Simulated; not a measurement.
## TiAl3: single-point calculation

TiAl3 (Pmm2, 4 atoms in the cell), computed with DFT PBEsol, scalar-relativistic, plane waves, PAW, no spin polarisation.

The structure derives from a Materials Project entry. Figures and captions count atoms from 1; the log counts them from 0 in places.

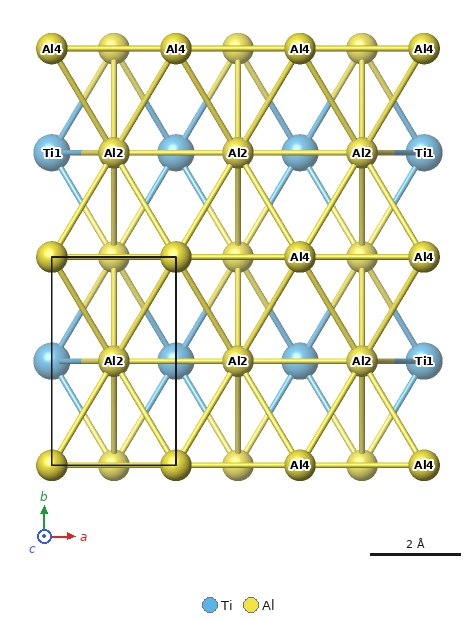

Figure 1. The structure (ball-and-stick view of the cell of the calculation, repeated 3 × 2 × 1, along the c axis; atoms are numbered from 1 in the order of the input). An atom can appear more than once, as a periodic image. Near neighbours in the periodic cell (some may lie outside the picture): Ti has 10 Al at 2.81 to 2.84 Å and 2 Ti at 2.78 Å; Al has 8 Al at 2.78 to 2.85 Å and 4 Ti at 2.81 to 2.84 Å; Al has 10 Al at 2.78 to 2.85 Å and 2 Ti at 2.82 Å.

**Results in brief**

- outcome: converged
- space group (tolerance 0.01 Å): Pmm2 (25)
- electrons treated: 21
- free energy: −4048.5314 eV
- Fermi energy: 9.548 eV
- gap on the k-point mesh: none (metallic)
- pressure: 0.03 GPa
- largest force (length of the vector): 0.013 eV/Å
- hardware: 2 threads of AMD EPYC (Zen 3), 32 GiB of memory available, shared host
- wall time: 6.3 s (CPU time 12 s)
- peak memory: 0.54 GiB

**Input file**
```yaml
crystal:
  lattice:
    - [2.7813912067, 0.0, 0.0]
    - [0.0, 4.6710700316, 0.0]
    - [0.0, 0.0, 4.8934030387]
  atoms:
    - { symbol: Ti, position: [0.0, 0.5, 0.163168207] }
    - { symbol: Al, position: [0.5, 0.5, 0.6640465246] }
    - { symbol: Al, position: [0.5, 0.0, 0.3331101816] }
    - { symbol: Al, position: [0.0, 0.0, 0.8396740867] }
basis:
  ecutwfc: 420
kpoints:
  mp_grid: { grid: [12, 8, 8] }
hamiltonian:
  xc: pbesol
scf:
  occupations: { method: gaussian, width: 0.15 }
output:
  forces: true
  stress: true
  eigenvalues: true
  write_density: true
  write_potential: true
  elf: true
  volumetric_format: npy
```

Launched with:
```bash
dft run input.yaml --threads 2 --pin off --max-ram 5120MiB --backend cpu --events-out ev --progress --plain --runs-dir out
```

**Output**
```
Engine: dft, x86_64-unknown-linux-gnu
Pseudopotentials: kind: paw
Pseudopotential: Ti, paw, valence charge 12, recommended cutoff 420 eV (normal), Ti.paw
Pseudopotential: Al, paw, valence charge 3, recommended cutoff 420 eV (normal), Al.paw
Functional definition: PBEsol
  exchange = pbesol_x
  correlation = pbesol_c
Crystal: 4 atoms, lattice volume = 63.575 Å³
Basis set: ecut = 420 eV, 1243 PW (Γ), exchange–correlation on 40×64×72 points (8 copies of the dense FFT grid, shifted against one another)
Bands: 15, of which v1, the nominal top of the filled ones, is band 11 counted from 1 (10 counted from 0)
Symmetry: 4 space group operations
Space group: Pmm2 (ITA 25), of the structure as read, at distance tolerance 4.0e-5 Å
k-points: 175 of 768 (time reversal used)
Non-local potential: Ti, projectors of the file, l = 0: 3, l = 1: 2, l = 2: 3, l = 3: 1
Non-local potential: Al, projectors of the file, l = 0: 2, l = 1: 2, l = 2: 1
PAW form: soft (Blöchl's): semilocal exchange-correlation on the pseudo side does not see the compensation charge
PAW frozen core: Ti, regenerated for the run's functional, and the local potential with it (the file was generated under x = pbe(κ = 0.804, μ = 0.2195149727645171), c = pbe(β = 0.06672455060314922))
PAW frozen core: Al, regenerated for the run's functional, and the local potential with it (the file was generated under x = pbe(κ = 0.804, μ = 0.2195149727645171), c = pbe(β = 0.06672455060314922))
PAW one-centre angular grid: Ti, 590 points (default); XC on 64 Gauss nodes
PAW one-centre angular grid: Al, 110 points (default); XC on 64 Gauss nodes
Initial density: superposition of atomic densities (neutral atoms: chi_scale 0, normalization atom), corrected by the library's trained network
Initial wavefunctions: pseudopotential atomic-orbital guess
Functional: x = pbesol(κ = 0.804, μ = 0.12345679012345678), c = pbesol(β = 0.046)
SCF iter   1: F=—  HF=-4048.534815 eV  |F-HF|=—  |Δ(HF+E_count)|=         —  Δρ=4.20e-3  dr2=1.44e-2  ethr=1.77e-3  ⟨swp⟩=5.4  Hψ=15041  notcnv=0
preconditioner: auto → Kerker (q_TF=auto, 2.268 Å⁻¹)  [metal: Δε(μ)=0.017 eV  Ē_g=5.378 eV  σ=0.150 eV  W_gap=0.06  n_scr=10 (ndim 8)  ℏωp=16.8 eV  f_vac=0.000  D(μ)=2.72/eV (n_scr^D=22)]
SCF iter   2: F=—  HF=-4048.532349 eV  |F-HF|=—  |Δ(HF+E_count)|=   2.47e-3  Δρ=2.07e-3  dr2=4.05e-3  ethr=6.85e-5  ⟨swp⟩=1.0  Hψ=4025  notcnv=0
SCF iter   3: F=—  HF=-4048.531413 eV  |F-HF|=—  |Δ(HF+E_count)|=   9.36e-4  Δρ=3.29e-4  dr2=1.34e-4  ethr=1.93e-5  ⟨swp⟩=2.3  Hψ=3497  notcnv=0
SCF iter   4: F=—  HF=-4048.531380 eV  |F-HF|=—  |Δ(HF+E_count)|=   3.35e-5  Δρ=4.18e-5  dr2=1.12e-6  ethr=6.40e-7  ⟨swp⟩=2.1  Hψ=3511  notcnv=0
SCF iter   5: F=—  HF=-4048.531375 eV  |F-HF|=—  |Δ(HF+E_count)|=   5.23e-6  Δρ=1.07e-5  dr2=7.41e-8  ethr=5.35e-9  ⟨swp⟩=2.0  Hψ=3782  notcnv=0
SCF iter   6: F=-4048.531375 eV  HF=-4048.531375 eV  |F-HF|=3.50e-9  |Δ(HF+E_count)|=   2.21e-8  Δρ=3.19e-6  dr2=4.42e-9  ethr=3.53e-10  ⟨swp⟩=5.1  Hψ=14598  notcnv=0
SCF 1 converged in 6 iterations: F = -4048.531375 eV  dr2 = 4.42e-9
  greatest PAW one-centre occupation: 0.999 electrons in one spin orbital (limit 2), on the Ti atom at site 0 (counted from 0), in its partial waves of l = 0
```

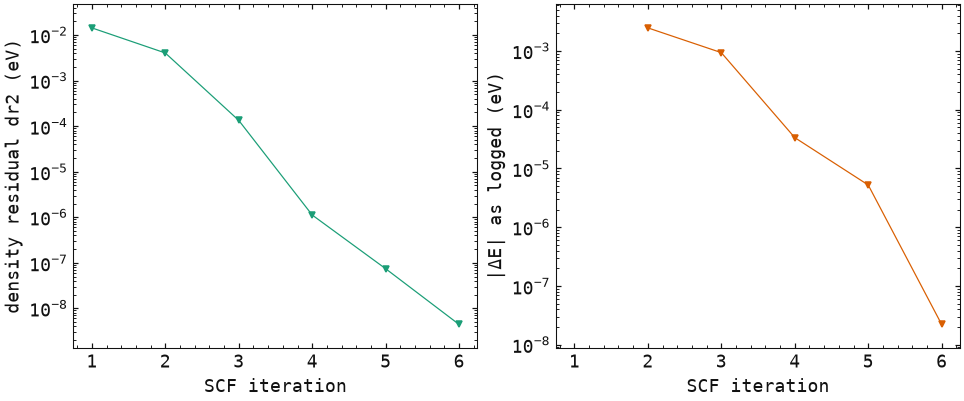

Figure 2. Convergence of the self-consistent field: density residual dr2 and size of the energy change against the SCF iteration. The residual falls at every step.

```
SCF converged after 6 iterations
Free energy (F): -4048.531375 eV
Harris-Foulkes:  -4048.531375 eV  (|F-HF|=3.50e-9)
Internal energy: -4048.500703 eV  (E = F + TS)
E sigma→0 (E₀):  -4048.516039 eV
Entropy (-TS):   -0.030672 eV (-7.668 meV/atom)
Fermi energy:    9.548334 eV
--- Per-component energies (eV) ---
  E_band       = -151.773821
  E_kinetic    = 343.774483
  E_local      = -1288.634601  (includes V_loc(G=0)·N_el)
  E_nonlocal   = 41.558442
  E_hartree    = 572.241906
  E_xc         = -216.159540
  E_vxc        = -210.593527  (∫ρ·V_xc dr)
  E_paw        = -2387.496009  (= ΣΔE_a)
  E_vpaw       = -182.362714  (= ΣTr[D̂ρ^β])
  E_aug_tail   = 0.000110  (compensation charges beyond the density's cutoff)
  E_ewald      = -1113.982295
  E_core_change = 0.196801  (= ΣΔE_core)
  E_smearing   = -0.030672  (= −TS)
  E_closure    = -0.000000  (closes the sum)
  Σ components = -4048.531375   (vs F -4048.531375, Δ=0.00e0)
--- Forces (eV/Å), atoms counted from 1 ---
  atom   1  Ti     0.00000000     0.00000000    -0.01298786
  atom   2  Al    -0.00000000    -0.00000000     0.01074090
  atom   3  Al    -0.00000000     0.00000000    -0.00437904
  atom   4  Al    -0.00000000     0.00000000     0.00660643
  max |Σ_I F_I| component: 1.96e-5 eV/Å
--- Stress (GPa, compression-positive) ---
        0.044443       0.000000       0.000000
        0.000000      -0.065408       0.000000
        0.000000       0.000000       0.108917
  P = ⅓ Tr σ = 0.0293 GPa (0.293 kbar)
--- Band table (eV; the first three rows and the last of 175) ---
  k-point 0: bands = ["-46.6259", "-23.0672", "-23.0667", "-22.6524", "-0.7049", "4.3430", "5.6177", "5.9670", "6.8376", "8.6864", "9.1074", "12.0679", "12.1397", "12.1994", "12.2814"]
  k-point 1: bands = ["-46.6259", "-23.0672", "-23.0671", "-22.6524", "-0.6095", "3.7759", "5.7704", "5.9780", "7.4041", "8.6462", "9.0390", "11.7033", "12.0538", "12.1414", "12.1943"]
  k-point 2: bands = ["-46.6259", "-23.0680", "-23.0672", "-22.6524", "-0.3300", "2.8038", "6.0056", "6.1103", "8.2795", "8.5493", "8.8272", "11.4196", "12.0206", "12.0245", "12.1455"]
  k-point 174: bands = ["-46.5567", "-23.1891", "-23.0040", "-23.0008", "5.7345", "5.8784", "6.1237", "6.3250", "6.7863", "6.8490", "8.8914", "9.3573", "10.6311", "11.6925", "11.9422"]
```

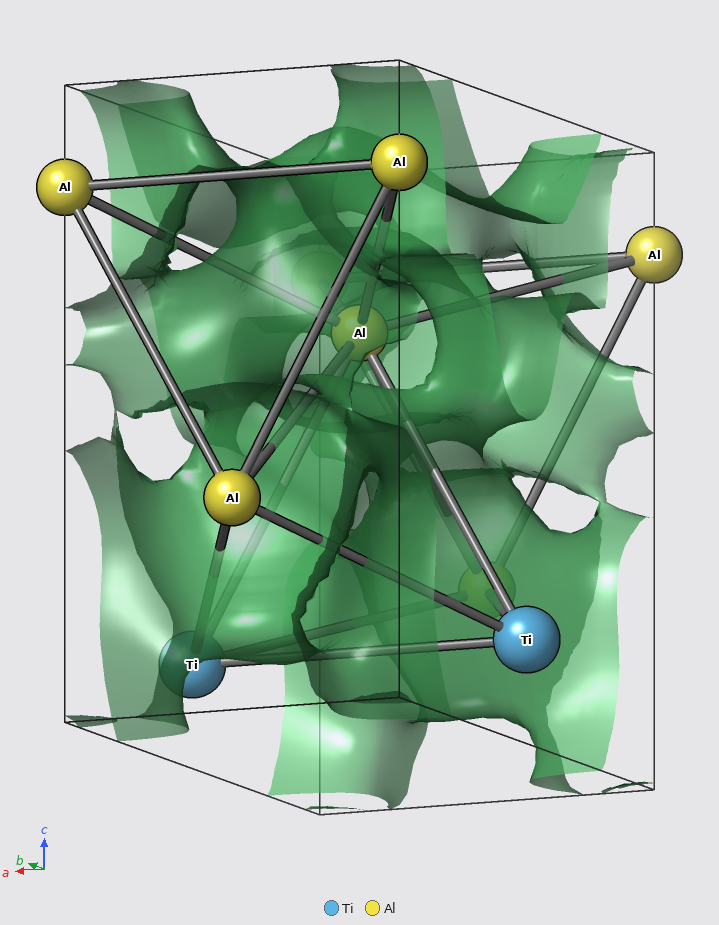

Figure 3. Isosurface of the electron localisation function at 0.55 (green), seen at an oblique angle. Core shells and regions of very low density are left out. Sticks mark near contacts. The outline is the cell set on symmetry axes. Along the contacts the grid gives the following. Ti–Ti (2.78 Å): the ELF is about 0.30 at the midpoint (no localised pair between them). The plotted fields are those of the smooth pseudo-waves, so they aren't physical inside the PAW spheres.

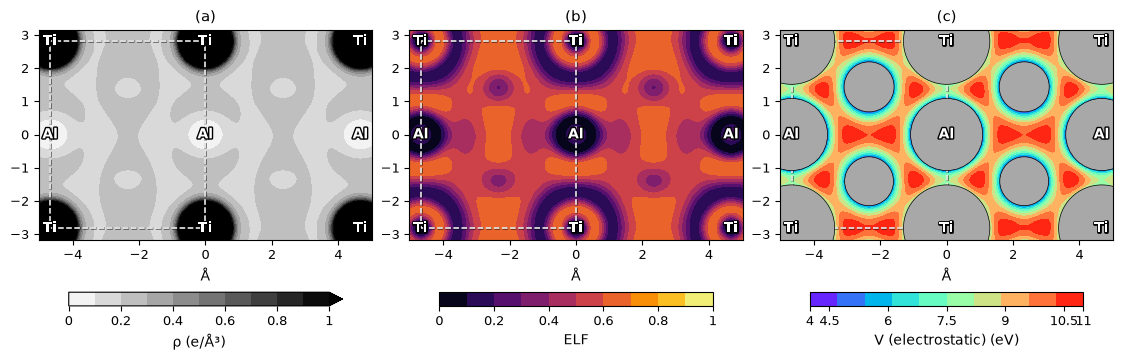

Figure 4. (a) valence pseudo-density; (b) ELF; (c) electrostatic potential energy of an electron on the (101̄) plane of the conventional cell. Grey discs, where drawn, cover atomic cores. Atoms in the plane: Ti and Al. Ti–Al (2.81 Å): ρ at the midpoint is about 0.22 e/Å³; the ELF is about 0.40 at the midpoint (nearly free electrons, as in a simple metal). Away from the nuclei the density in this plane falls to 0.18 e/Å³ at its lowest. The strong features right at Ti lie inside the PAW spheres (semicore, d or f shells) and say nothing about bonding. Outside the cores the potential energy rises away from the atoms and is highest about 1.6 Å from the nearest atoms; outside the discs it spans about 6 eV, and its zero is arbitrary.
